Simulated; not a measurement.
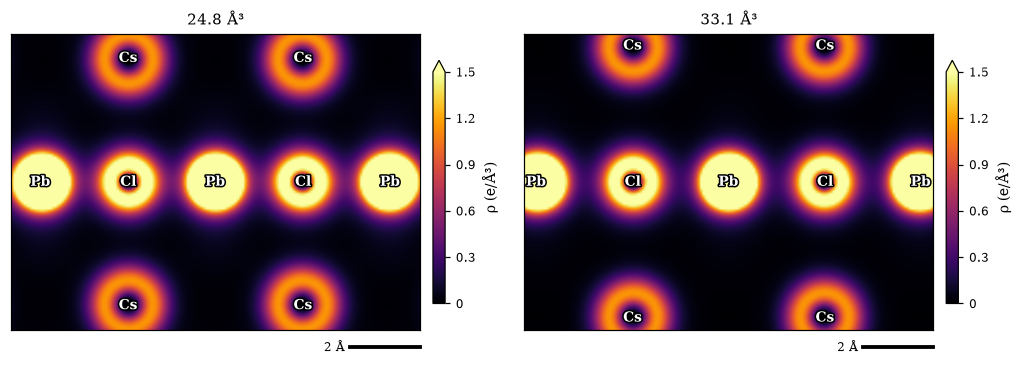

CsPbCl3. The valence electron density of cells scaled evenly to different volumes (given per atom above each panel), on the (101) plane of each (indices in the axes of the cell below), at one length scale and on one colour scale.

All numbers below come from an electronic-structure code, Kohn-Sham DFT of a periodic cell, PBEsol, built-in PAW.

In a PAW calculation such maps are meaningful between the atoms, not at the nuclei.

The largest cell:

```
Pb Cs Cl
1.0
     5.48894    0.00000    0.00000
     0.00000    5.48894    0.00000
     0.00000    0.00000    5.48894
Pb Cs Cl
1 1 3
Direct
  0.50000 0.50000 0.50000
  0.00000 0.00000 0.00000
  0.50000 0.00000 0.50000
  0.00000 0.50000 0.50000
  0.50000 0.50000 0.00000
```

| volume (Å³/atom) | Pb–Cl contact in the plane (Å) | ρ at its midpoint (e/Å³) | pressure (GPa) | gap on the mesh (eV) | 
| --- | --- | --- | --- | --- |
| 24.83 | 2.494 | 0.485 | 20.0 | 1.81 | 
| 28.04 | 2.598 | ? | ? | ? | 
| 33.07 | 2.744 | 0.298 | 2.0 | 2.70 | 

> Estimate the missing row, and compare with the calculation.

Over the known rows ln ρ falls by 1.95 per Å of Pb–Cl distance (the line through the two), which gives 0.396 e/Å³ at 2.598 Å; the calculation gives 0.396 e/Å³. For the pressure, a straight line in volume between the neighbouring rows gives 13.0 GPa; the calculation gives 10.0, lower because pressure rises ever faster on compression. For the gap on the mesh, a straight line in volume between the neighbouring rows gives 2.16 eV; the calculation gives 2.20.

Time and hardware: 3 timed runs behind this (PBEsol cell relaxation; inputs of 5 atoms) took 3.7 to 5.1 s of wall time each, on 2 threads of AMD EPYC 9R45 (Zen 5). Launch command: `dft run input.yaml --threads 2 --pin off --max-ram 5632MiB --backend cpu --events-out ev --progress --plain --runs-dir out`. The hosts were shared, so the times are rough. The program was a development build.
